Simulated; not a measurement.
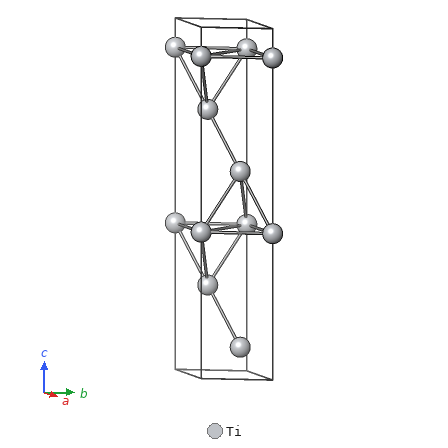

System: Ti, space group Fm-3m (No. 225). The picture shows the cell.

Starting cell:
```
CELL_PARAMETERS angstrom
2.03000 -2.03000 0.00000
2.03000 0.00000 -2.03000
8.12000 8.12000 8.12000
ATOMIC_POSITIONS crystal
Ti 0.66667 0.66667 0.08332
Ti 0.00000 0.00000 0.91665
Ti 0.33333 0.33333 0.24998
Ti 0.66667 0.66667 0.58332
Ti 0.00000 0.00000 0.41665
Ti 0.33333 0.33333 0.74998
```

How it was computed, with an electronic-structure code: rigid opening of a crystal across a plane by lengthening cell vector c along the normal, one cut a cell, unrelaxed, by plane-wave density functional theory with PAW datasets, free energies less that of the undisturbed cell; scalar-relativistic. Level: PBEsol, no spin polarisation.

- wave cutoff: 420 eV
- k mesh: 19×19×4
- occupations: Gaussian
- smearing width: 0.15 eV
- k shift: (0, 0, 0) (mesh steps)
- start: as given
- height of the cut: 0 (fraction of cell vector c)

Describe the result: the separation energy and traction against opening. The opening takes the values −0.30, −0.15, 0.00, 0.25, 0.50, 0.75, 1.00, 1.50, 2.00, 3.00, 4.50, 6.00 Å.

The energy levels off at about 4230 mJ/m², the work of separating the two rigid halves, or 2110 mJ/m² for each new face on average. The energy rises on both sides of the starting structure, which is therefore the lowest of these points. The separation energy is 381.8 mJ/m² at opening −0.30 Å and 4229.7 mJ/m² at 6.00 Å; the lowest computed point is at opening 0.00 Å (0.0 mJ/m²). The traction goes from −30.27 GPa at opening −0.30 Å to 0.03 GPa at 6.00 Å, not monotonically, with a high of 21.43 GPa at 1.00 Å.

```
opening (Å)  separation energy (mJ/m²)  traction (GPa)
      -0.30                      381.8          -30.27
      -0.15                       76.7          -11.58
       0.00                        0.0            0.28
       0.25                      158.6           11.73
       0.50                      547.4           18.58
       0.75                     1054.4           21.42
       1.00                     1594.9           21.43
       1.50                     2563.3           16.66
       2.00                     3247.5           10.90
       3.00                     3938.2            3.89
       4.50                     4204.6            0.50
       6.00                     4229.7            0.03
```

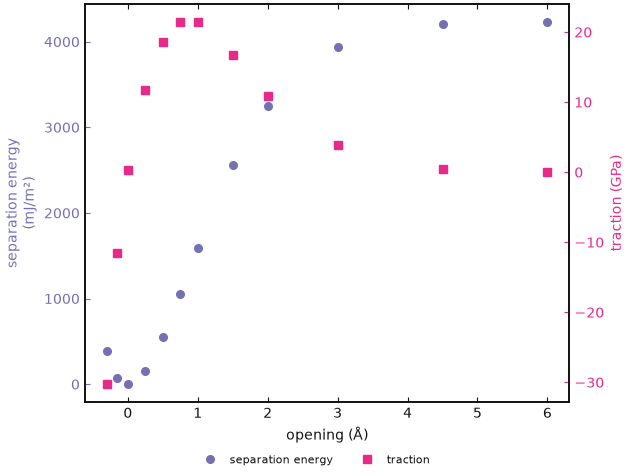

Note: reference crystal is not relaxed.

Cost: 12 of the runs behind this (PBEsol single point; inputs of 6 atoms) needed 17 to 46 s of wall time each (median 22 s), on 2 threads of Arm Neoverse V1 or Intel Xeon Platinum 8259CL (Skylake/Cascade Lake). Launch command: `dft run input.yaml --threads 2 --pin off --max-ram 5120MiB --backend cpu --events-out ev --progress --plain --runs-dir out`. The hosts were shared with other jobs. The program was a development build.
